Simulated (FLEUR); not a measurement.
# Energy of Co along an even scaling of the cell

System: Co (2 atoms in the cell).
Method: Kohn-Sham DFT of a periodic cell, r2SCAN, all-electron, spin-polarised (FLEUR MaX-R8.1 (later development tree)).

The 5 runs differ only in the geometry, by an even scaling of the cell at fixed fractional positions. The structure derives from a Materials Project entry.

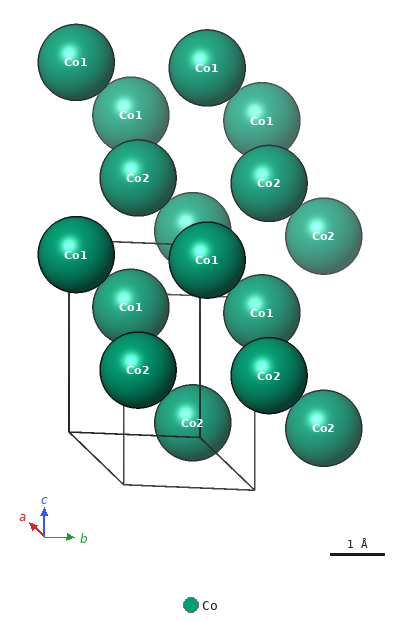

Figure 1. The structure of run 3 (spheres-only view of the cell of the calculation, repeated 2 × 2 × 2, seen at an oblique angle; atoms are numbered from 1 in the order of the input).

## Input of run 3
```
<?xml version="1.0" encoding="UTF-8" standalone="no"?>
<fleurInput fleurInputVersion="0.39">
   <comment>
      Co                                                                                                  
   </comment>
   <calculationSetup>
      <cutoffs Kmax="4.69" Gmax="14.5" GmaxXC="14.5" numbands="0"/>
      <scfLoop itmax="80" minDistance="0.0001" maxIterBroyd="30" imix="Anderson" alpha="0.05" precondParam="0.0" spinf="2.0" sdNocoIR="T"/>
      <coreElectrons ctail="F" frcor="F" kcrel="0" coretail_lmax="0"/>
      <xcFunctional name="LibXC" relativisticCorrections="F">
         <LibXCName exchange="mgga_x_r2scan" correlation="mgga_c_r2scan"/>
         <AuxGGA exchange="117" correlation="130"/>
      </xcFunctional>
      <magnetism jspins="2"/>
      <soc l_soc="F" theta="0.0" phi="0.0" spav="F"/>
      <expertModes spex="0" secvar="F"/>
      <geometryOptimization l_f="F" forcealpha="1.0" forcemix="BFGS" epsdisp="0.00001" epsforce="0.00001"/>
      <ldaU l_linMix="F" mixParam="0.05" spinf="1.0"/>
   </calculationSetup>
   <cell>
      <bzIntegration valenceElectrons="34.0" mode="hist" fermiSmearingEnergy="0.00183747">
         <kPointListSelection listName="default-1"/>
         <!-- k-points included here -->
         <xi:include xmlns:xi="http://www.w3.org/2001/XInclude" href="kpts.xml"> </xi:include>
      </bzIntegration>
      <!-- symmetry operations included here -->
      <xi:include xmlns:xi="http://www.w3.org/2001/XInclude" href="sym.xml"> </xi:include>
      <bulkLattice scale="1.0000000000">
         <bravaisMatrix>
            <row-1>    4.6714027970857108     0.0000000000000000     0.0000000000000000</row-1>
            <row-2>   -2.3357013985428554     4.0455534935407949     0.0000000000000000</row-2>
            <row-3>    0.0000000000000000     0.0000000000000000     7.5988610187566321</row-3>
         </bravaisMatrix>
      </bulkLattice>
   </cell>
   <atomSpecies>
      <species name="Cobalt (Co2.000" element="Co" atomicNumber="27">
         <mtSphere radius="2.09" gridPoints="715" logIncrement="0.017"/>
         <atomicCutoffs lmax="9" lnonsphr="9"/>
         <electronConfig flipSpins="F">
            <coreConfig>(1s1/2) (2s1/2) (2p1/2) (2p3/2)</coreConfig>
            <valenceConfig>(3s1/2) (3p1/2) (3p3/2) (4s1/2) (3d3/2) (3d5/2)</valenceConfig>
            <stateOccupation state="(3d3/2)" spinUp="1.5" spinDown="1.3"/>
            <stateOccupation state="(3d5/2)" spinUp="3.0" spinDown="1.2"/>
         </electronConfig>
         <energyParameters s="4" p="4" d="3" f="4"/>
         <lo type="SCLO" l="0" n="3" eDeriv="0"/>
         <lo type="SCLO" l="1" n="3" eDeriv="0"/>
         <lo type="SCLO" l="1" n="3" eDeriv="1"/>
         <lo type="SCLO" l="2" n="3" eDeriv="2"/>
         <lo type="SCLO" l="3" n="4" eDeriv="2"/>
      </species>
   </atomSpecies>
   <atomGroups>
      <atomGroup species="Cobalt (Co2.000">
         <relPos label="                   1">-1.000/3.000 1.000/3.000 -1.000/4.000</relPos>
         <relPos label="                   2">1.000/3.000 -1.000/3.000 1.000/4.000</relPos>
         <force calculate="T" relaxXYZ="TTT"/>
      </atomGroup>
   </atomGroups>
   <output dos="F" band="F" slice="F">
      <checks vchk="F" cdinf="F"/>
      <bandDOS minEnergy="-.5*Htr" maxEnergy="0.5*Htr" sigma="0.015" storeEVData="T"/>
      <vacuumDOS vacdos="F" integ="F" star="F" nstars="0" locx1="0.0" locy1="0.0" locx2="0.0" locy2="0.0" nstm="0" tworkf="0.0"/>
      <unfoldingBand unfoldBand="F" supercellX="1" supercellY="1" supercellZ="1"/>
      <plotting iplot="0" polar="F">
         <plot TwoD="T" vec1="  1.0  0.0  0.0" vec2="  0.0  1.0  0.0" vec3="  0.0  0.0  1.0" zero="  0.0  0.0  0.0" file="plot"/>
      </plotting>
      <chargeDensitySlicing numkpt="0" minEigenval="0.0" maxEigenval="0.0" nnne="0" pallst="F"/>
      <specialOutput eonly="F"/>
      <moessbauerParams electricFieldGradient="T" isomerShift="T" coreHyperfine="T" valenceHyperfine="T"/>
      <magneticCircularDichroism mcd="F" energyLo="-10.0" energyUp="0.0"/>
   </output>
  <!-- We include the file relax.xml here to enable relaxations (see documentation) -->
  <xi:include xmlns:xi="http://www.w3.org/2001/XInclude" href="relax.xml"> <xi:fallback/> </xi:include>
</fleurInput>
```

Command:
```bash
inpgen -f crystal.txt -profile fastHighL; fleur_MPI
```

Lattice vectors (Å) and fractional positions of run 3:
```
   2.472000    0.000000    0.000000
  -1.236000    2.140815    0.000000
   0.000000    0.000000    4.021144
Co  0.666667  0.333333  0.750000
Co  0.333333  0.666667  0.250000
```

Run 4 has the same physical settings and fractional positions; its lattice vectors (Å) are:
```
   2.504530    0.000000    0.000000
  -1.252265    2.168987    0.000000
   0.000000    0.000000    4.074060
```

## Results, with one run withheld

| run | volume per atom (Å³) | free energy per atom, from the lowest run given (meV) |
| --- | --- | --- |
| 1 | 10.002 | 31.30 |
| 2 | 10.215 | 13.78 |
| 3 | 10.640 | 0.00 |
| 4 | 11.066 | ? |
| 5 | 11.279 | 24.30 |

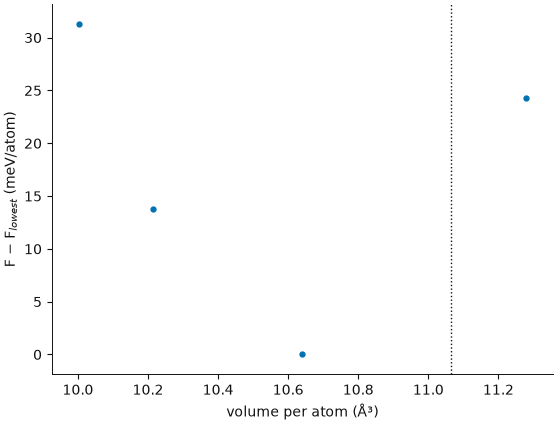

Figure 2. Free energy per atom of the runs given; the dotted line marks run 4.

Fit the runs given and predict run 4.

A quadratic polynomial in V^(−2/3) (the Birch–Murnaghan form), fitted to the 4 runs given, misses them by at most 0.11 meV per atom. With x = V^(−2/3) − 0.20834 Å⁻², it reads F = 1.288 + 1405.2 x + 4.0219e+05 x² (meV per atom). At run 4 it gives 11.01 meV per atom, and the run itself gives 10.93. The fit has its minimum at 10.649 Å³ per atom, where V d²F/dV² gives 230 GPa. Cell shape and fractional positions are held, so this is the stiffness under even scaling; the relaxed bulk modulus wasn't computed.

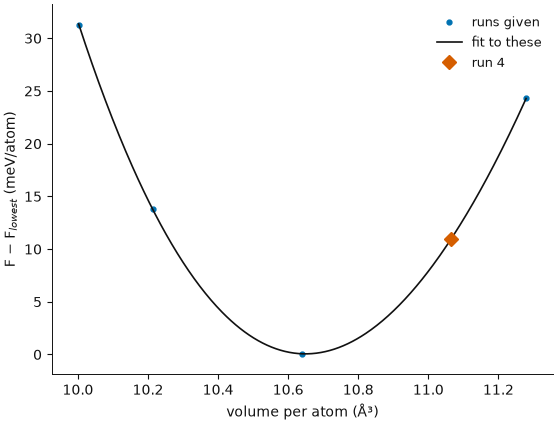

Figure 3. The fit and the withheld run.

## End of the output (run 4)
```
[...]
The functional 'Perdew, Burke & Ernzerhof' is a correlation functional, it belongs to the 'GGA' family and is defined in the reference(s):
[1] J. P. Perdew, K. Burke, and M. Ernzerhof.,  Phys. Rev. Lett. 77, 3865 (1996)
[2] J. P. Perdew, K. Burke, and M. Ernzerhof.,  Phys. Rev. Lett. 78, 1396 (1997)
 Using same functional for VXC and EXC

 Iteration:    15   Distance:       0.00395662 me/bohr^3
The functional 'Hammer, Hansen, and Norskov' is an exchange functional, it belongs to the 'GGA' family and is defined in the reference(s):
[1] B. Hammer, L. B. Hansen, and J. K. Nørskov.,  Phys. Rev. B 59, 7413 (1999)
The functional 'Perdew, Burke & Ernzerhof' is a correlation functional, it belongs to the 'GGA' family and is defined in the reference(s):
[1] J. P. Perdew, K. Burke, and M. Ernzerhof.,  Phys. Rev. Lett. 77, 3865 (1996)
[2] J. P. Perdew, K. Burke, and M. Ernzerhof.,  Phys. Rev. Lett. 78, 1396 (1997)
 Using same functional for VXC and EXC

 Iteration:    16   Distance:       0.00042550 me/bohr^3
The functional 'Hammer, Hansen, and Norskov' is an exchange functional, it belongs to the 'GGA' family and is defined in the reference(s):
[1] B. Hammer, L. B. Hansen, and J. K. Nørskov.,  Phys. Rev. B 59, 7413 (1999)
The functional 'Perdew, Burke & Ernzerhof' is a correlation functional, it belongs to the 'GGA' family and is defined in the reference(s):
[1] J. P. Perdew, K. Burke, and M. Ernzerhof.,  Phys. Rev. Lett. 77, 3865 (1996)
[2] J. P. Perdew, K. Burke, and M. Ernzerhof.,  Phys. Rev. Lett. 78, 1396 (1997)
 Using same functional for VXC and EXC

 Iteration:    17   Distance:       0.00012321 me/bohr^3
The functional 'Hammer, Hansen, and Norskov' is an exchange functional, it belongs to the 'GGA' family and is defined in the reference(s):
[1] B. Hammer, L. B. Hansen, and J. K. Nørskov.,  Phys. Rev. B 59, 7413 (1999)
The functional 'Perdew, Burke & Ernzerhof' is a correlation functional, it belongs to the 'GGA' family and is defined in the reference(s):
[1] J. P. Perdew, K. Burke, and M. Ernzerhof.,  Phys. Rev. Lett. 77, 3865 (1996)
[2] J. P. Perdew, K. Burke, and M. Ernzerhof.,  Phys. Rev. Lett. 78, 1396 (1997)
 Using same functional for VXC and EXC

 Iteration:    18   Distance:       0.00005533 me/bohr^3

 ********************************************************************
 Run finished successfully
 Stop message:
   all done
 ********************************************************************
```

Cost: 5 timed runs behind this (r2SCAN equation of state; inputs of 2 atoms) needed 97 s to 1.8 min of wall time each (median 1.7 min), on one thread of Arm Neoverse V2. The hosts were shared, so the times are rough.
